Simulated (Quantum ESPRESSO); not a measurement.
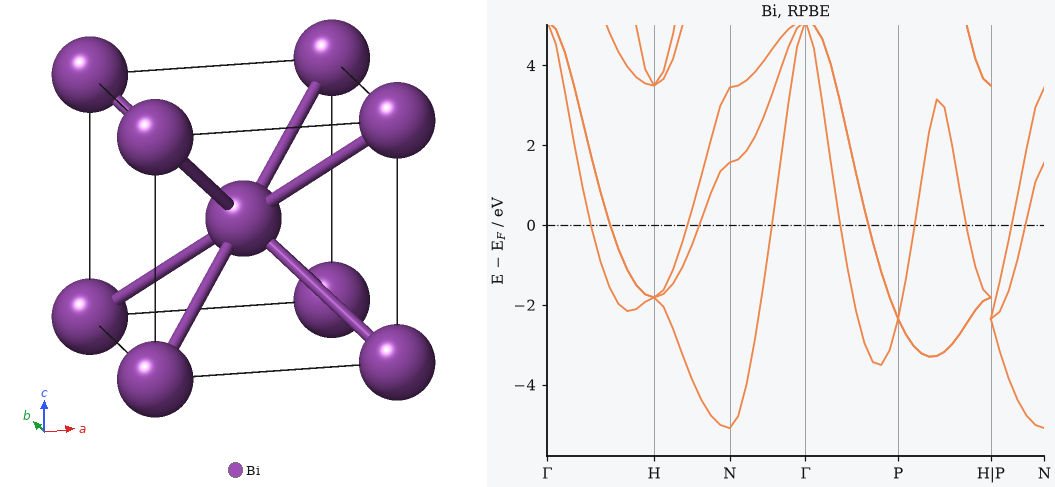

Band structure, beside the structure. Energies are counted from the Fermi level.

System: bcc Bi, space group Im-3m, 1 atom in the primitive cell.

```
Bi
1.0
    -1.98143    1.98143    1.98143
     1.98143   -1.98143    1.98143
     1.98143    1.98143   -1.98143
Bi
1
Direct
  0.00000 0.00000 0.00000
```

Level of theory: RPBE, SG15 PBE 1.2, no spin polarisation, no spin-orbit coupling, 9×9×9 k mesh, 898 eV cutoff, Fermi-Dirac smearing of 0.05 eV; code Quantum ESPRESSO 7.5.

### Is there a gap at the Fermi level?

A metal: 3 bands cross the Fermi level along this path.

### On which lines of the path do bands cross the Fermi level?

Bands cross the Fermi level on every line of the path.

The potentials were made for another functional. Spin-orbit coupling is left out, which matters for Bi. The k mesh is thin for a metal, so its Fermi level is uncertain. This isn't the form of Bi at room conditions, which is rhombohedral. Bands are joined in order of energy, so crossings between the computed points show as kinks or gaps.

Timing: the RPBE band structure behind this took 36 s on one thread of Arm Neoverse V1. The host was shared with other jobs, which can slow a run.
